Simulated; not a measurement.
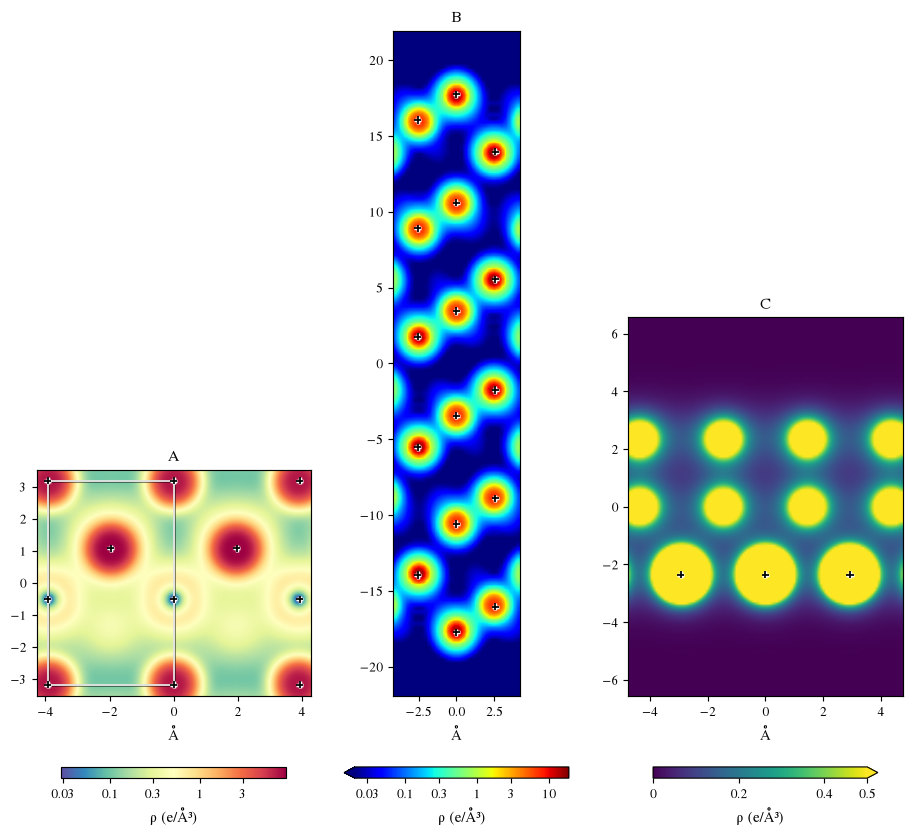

The valence electron density of 3 systems, each on a plane through atoms (crosses mark nuclei in the plane).

The calculation used an electronic-structure code, DFT PBE, scalar-relativistic, plane waves, PAW.

System 1: Bi₂TeI (slab), the (110) plane of the calculation cell, a cut from vacuum to vacuum. 

```cif
data_structure
_symmetry_space_group_name_H-M 'P 1'
_symmetry_Int_Tables_number 1
_cell_length_a 4.4312
_cell_length_b 4.4312
_cell_length_c 50.4769
_cell_angle_alpha 90.000
_cell_angle_beta 90.000
_cell_angle_gamma 120.000
_cell_volume 858.35
loop_
_atom_site_label
_atom_site_type_symbol
_atom_site_fract_x
_atom_site_fract_y
_atom_site_fract_z
_atom_site_occupancy
Te1 Te 0.00000 0.00000 0.14858 1
Bi1 Bi 0.33333 0.66667 0.18220 1
I1 I 0.66667 0.33333 0.22354 1
Bi2 Bi 0.00000 0.00000 0.29008 1
Bi3 Bi 0.33333 0.66667 0.32360 1
I2 I 0.66667 0.33333 0.39013 1
Bi4 Bi 0.00000 0.00000 0.43148 1
Te2 Te 0.33333 0.66667 0.46510 1
Te3 Te 0.66667 0.33333 0.53490 1
Bi5 Bi 0.00000 0.00000 0.56852 1
I3 I 0.33333 0.66667 0.60987 1
Bi6 Bi 0.66667 0.33333 0.67640 1
Bi7 Bi 0.00000 0.00000 0.70992 1
I4 I 0.33333 0.66667 0.77646 1
Bi8 Bi 0.66667 0.33333 0.81780 1
Te4 Te 0.00000 0.00000 0.85142 1
```

System 2: ScPIr, the (11̄0) plane of the conventional cell. Space group P-62m; a structure from a database of computed crystals, not necessarily the ambient phase; computed without spin polarisation.

```
CELL_PARAMETERS angstrom
6.36445 0.00000 0.00000
-3.18223 5.51178 0.00000
0.00000 0.00000 3.92519
ATOMIC_POSITIONS crystal
Sc 0.00000 0.41849 0.50000
Sc 0.58151 0.58151 0.50000
Sc 0.41849 0.00000 0.50000
P 0.66667 0.33333 0.00000
P 0.33333 0.66667 0.00000
P 0.00000 0.00000 0.50000
Ir 0.00000 0.75033 0.00000
Ir 0.24967 0.24967 0.00000
Ir 0.75033 0.00000 0.00000
```

System 3: Ag (slab), the (010) plane of the calculation cell, a cut from vacuum to vacuum. Computed without spin polarisation.

```yaml
crystal:
  lattice:
    - [2.93250, 0.00000, 0.00000]
    - [-1.46625, 2.53962, 0.00000]
    - [0.00000, 0.00000, 19.78875]
  atoms:
    - { symbol: Ag, position: [0.66667, 0.33333, 0.38081] }
    - { symbol: Ag, position: [0.33333, 0.66667, 0.50000] }
    - { symbol: Ag, position: [0.00000, 0.00000, 0.61919] }
```

> Match each panel to its system.

Panel A is system 2, ScPIr: the plane holds Sc, P and Ir. Sc–P (2.66 Å): ρ at the midpoint is about 0.26 e/Å³. Panel B is system 1, Bi₂TeI: the plane holds Te, Bi and I. Bi–Bi (3.07 Å): the density is about 0.3 e/Å³ at the midpoint. Panel C is system 3, Ag: the plane holds Ag. Ag–Ag (2.93 Å): ρ is about 0.2 e/Å³ halfway.

Wall times: PBE relaxation (3 atoms), 20 s on one thread; PBE cell relaxation (9 atoms), 2.8 min on 2 threads; PBE single point (16 atoms), 3.7 min on 2 threads. They ran on Arm Neoverse V2. Launch command of the longest: `dft run input.yaml --threads 2 --pin off --max-ram 5120MiB --backend cpu --events-out ev --progress --plain --runs-dir out`. Each time covers all that its run computed. The hosts were shared, so the times are rough. The program was a development build.
